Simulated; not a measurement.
**Al$_{3}$GaN$_{4}$: density, localisation and related maps**

```xyz
8
Lattice="3.1514 0.0000 0.0000 -1.5757 2.7292 0.0000 0.0000 0.0000 10.1612" Properties=species:S:1:pos:R:3 pbc="T T T"
Al    0.0000    1.8195    5.0797
Al    1.5757    0.9097    2.5754
N     0.0000    1.8195    1.9938
N     1.5757    0.9097    4.4878
Ga    0.0000    1.8195    0.0068
Al    1.5757    0.9097    7.5801
N     0.0000    1.8195    6.9909
N     1.5757    0.9097    9.4915
```

Space group P3m1.

All numbers below come from DFT PBE, scalar-relativistic, plane waves, PAW.

Core electrons are frozen (PAW), and the valence fields are smoothed inside the atomic spheres.

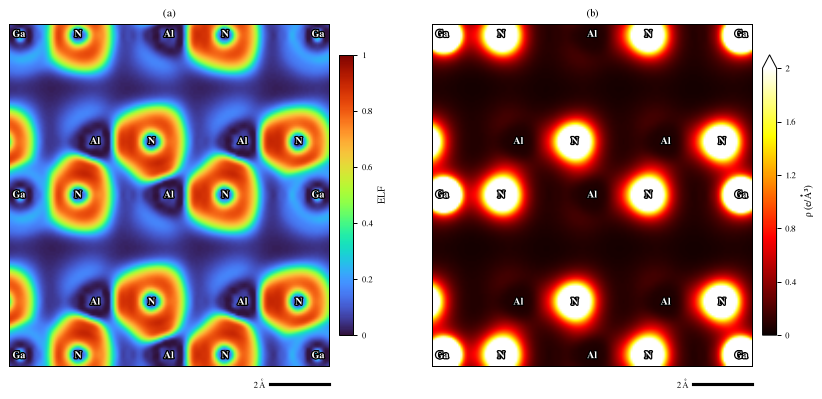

Figure 1. (a) ELF; (b) valence pseudo-density on the (110) plane of the conventional cell.

Question: What do the fields say about this system?

Answer: Atoms in the plane: Al, N and Ga. Al–N (1.91 Å): the density is about 0.67 e/Å³ at the midpoint; the ELF peaks at about 0.90 between the atoms (a polar covalent bond). Ga–N (1.94 Å): ρ is about 0.75 e/Å³ halfway; the ELF peaks at about 0.85 in the valence shell of N, 0.7 Å from its nucleus, and is about 0.45 at the midpoint. Ga–N (1.99 Å): ρ is about 0.71 e/Å³ halfway; the ELF peaks at about 0.85 in the valence shell of N, 0.7 Å from its nucleus, and is about 0.45 at the midpoint. Between the atoms the lowest density in this plane is 0.03 e/Å³.

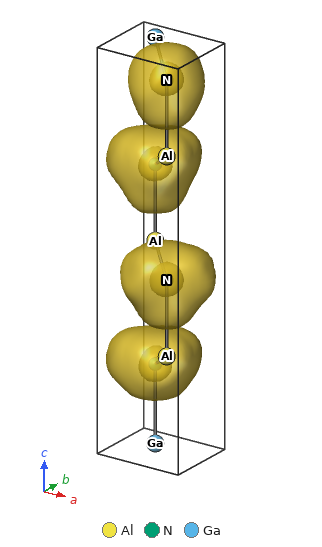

Figure 2. Isosurface of the electron localisation function at 0.65 (yellow), seen slightly off an axis. Only the valence region is drawn (cores and ρ < 0.01 e/Å³ removed). Sticks mark near contacts.

Question: Identify the bonds, lone pairs and shells in this picture.

Answer: At this value the surface marks out four regions on N in which the atom's valence shell and bonds are merged, counted in one cell of 8 atoms. Any copies at cell faces, edges or corners count once.

Question: Does the calculation give a band gap?

Answer: It is gapped, with a Kohn–Sham gap of 3.2 eV at the computed k-points (the band edges may lie off the mesh, which would make the gap smaller).

Timing: the PBE cell relaxation behind this (8 atoms in its input) took 37 s of wall time on 2 threads of Intel Xeon Platinum 8175M (Skylake/Cascade Lake), with a peak memory of 0.52 GiB. Command: `dft run input.yaml --threads 2 --pin off --max-ram 5120MiB --backend cpu --events-out ev --progress --plain --runs-dir out`. The host was shared with other jobs. The program was a development build.
